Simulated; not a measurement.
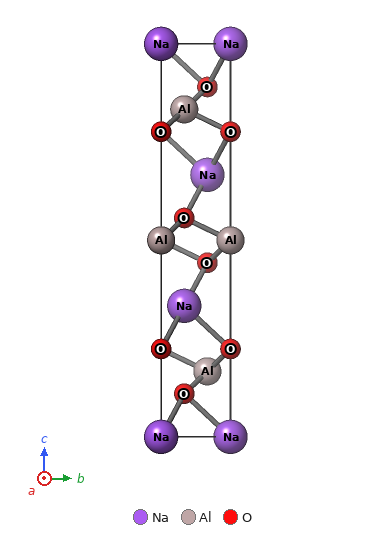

Crystal structure, ball-and-stick style, seen along the a axis. The parallelepiped is the conventional unit cell.

The lattice constants are a = 3.04 Å, b = 3.04 Å, c = 14.92 Å, α = 90.00°, β = 90.00°, γ = 120.00°.

Contacts drawn as bonds: Al–O up to 2.43 Å, Na–O up to 3.02 Å (cut-off distances).

The composition is NaAlO$_{2}$.

> To which lattice type does it belong?

Rhombohedral (trigonal R) lattice; the crystal system is trigonal.

> What is the topology of the bonding, in broad terms?

With all bonds counted the structure is a three-dimensional framework. Leaving out the bonds to Na, what remains is AlO2 layers parallel to (001).

It goes back to a structure listed in the Materials Project, with elements exchanged, so it need not be a known form of the compound. The cell was then strained or its atoms displaced on purpose. A calculation with the program used it as input.

At this level of theory the cell isn't at rest (force components up to 2.0 eV/Å), so its distances can differ from those at equilibrium, the more so the softer the solid.

The PBEsol single point behind this (4 atoms in its input) needed 6 s (wall time) on one thread (processor not recorded). The command was `dft run input.yaml --threads 1 --pin off --max-ram 1331MiB --backend cpu --events-out ev --progress --plain --runs-dir out`. The program was a development build.
